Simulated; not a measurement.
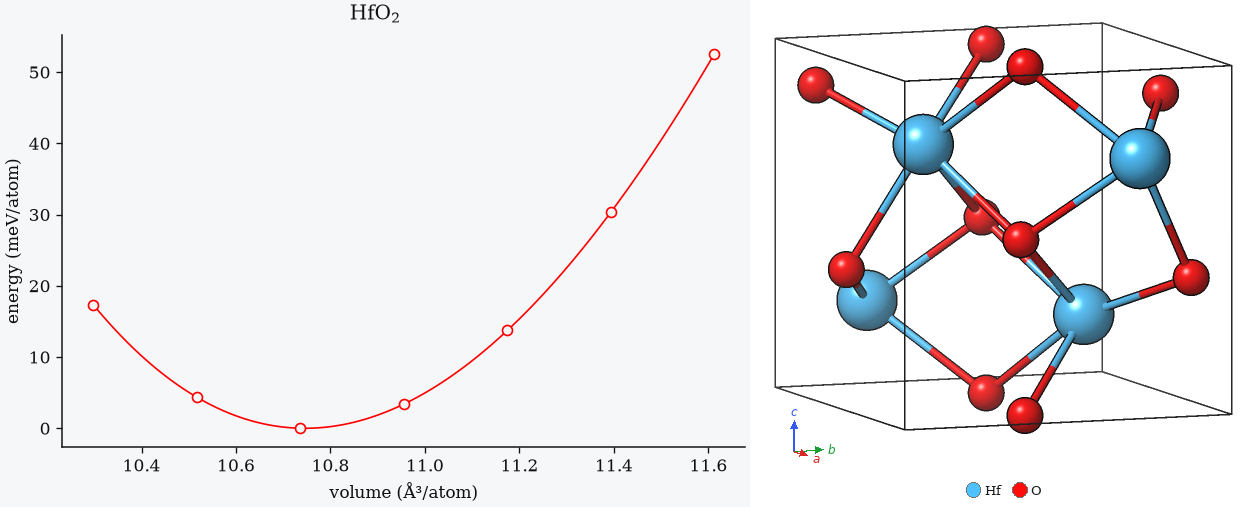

The figure shows the energy against volume for HfO₂, space group Pca2_1 (No. 29). The conventional cell is drawn beside the plot.

Starting cell:
```xyz
12
Lattice="5.2195 0.0000 0.0000 0.0000 5.0048 0.0000 0.0000 0.0000 5.0327" Properties=species:S:1:pos:R:3 pbc="T T T"
Hf    5.0472    3.6661    3.7314
Hf    2.7820    3.6661    1.2151
Hf    2.4375    1.3387    3.7314
Hf    0.1723    1.3387    1.2151
O     3.2994    4.6477    4.4251
O     4.5298    4.6477    1.9087
O     1.2211    2.7020    2.4776
O     1.3886    2.7020    4.9939
O     3.9984    2.3028    4.9939
O     3.8308    2.3028    2.4776
O     0.6896    0.3571    4.4251
O     1.9201    0.3571    1.9087
```

Computed with an electronic-structure code: plane-wave DFT, no spin polarisation; energies at scaled volumes of the given cell, shape and fractions fixed, counted from the fit's minimum, third-order Birch-Murnaghan fit. Level: SVWN5.

- k mesh: 5×6×5
- occupations: Fermi–Dirac
- smearing width: 0.05 eV
- potentials: built-in PAW
- wave cutoff: 420 eV
- density cutoff: 1680 eV

This calculation gives: equilibrium volume 10.75 Å³/atom and bulk modulus 276 GPa.

Now the level changes from SVWN5 to r2SCAN. The second calculation uses wave cutoff 500.0 eV. How do these quantities change?

The equilibrium volume rises from 10.75 to 11.12 Å³/atom (+3.4 %) and the bulk modulus falls from 276 to 264 GPa (−4.3 %).

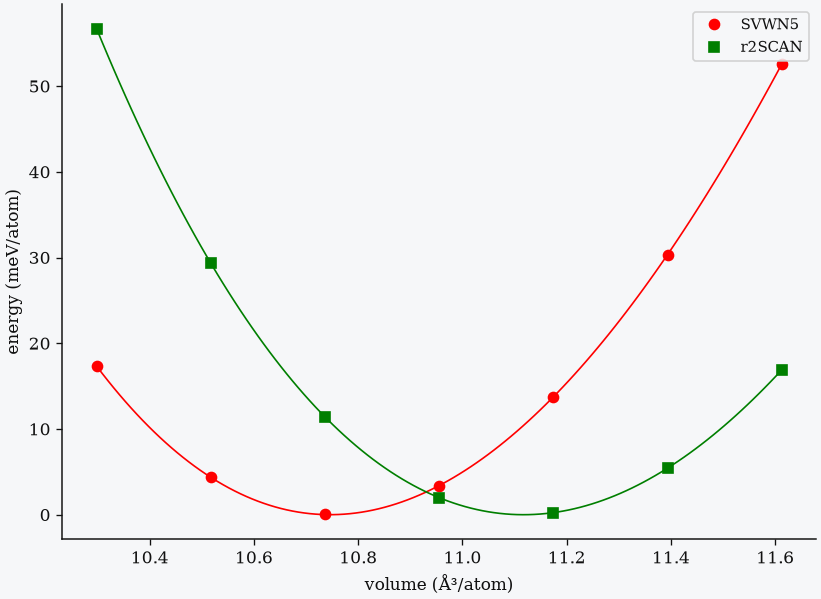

The two results together.

For both, limits of the calculation: the atomic fractions, and in a volume scan the shape, are frozen while scaling, which makes layered, chain and framework solids too stiff.

V0 and the bulk modulus come from third-order Birch–Murnaghan fits.

Wall times with 12 atoms in the input: SVWN5 single point (7 runs), 26 to 38 s each; r2SCAN single point (7 runs), 47 to 76 s each; SVWN5 equation of state, 3.3 min; r2SCAN equation of state, 6.9 min. They ran on 2 threads of Arm Neoverse V1. The times give a sense of scale, and aren't a controlled comparison. The hosts were shared with other jobs. The program was a development build.
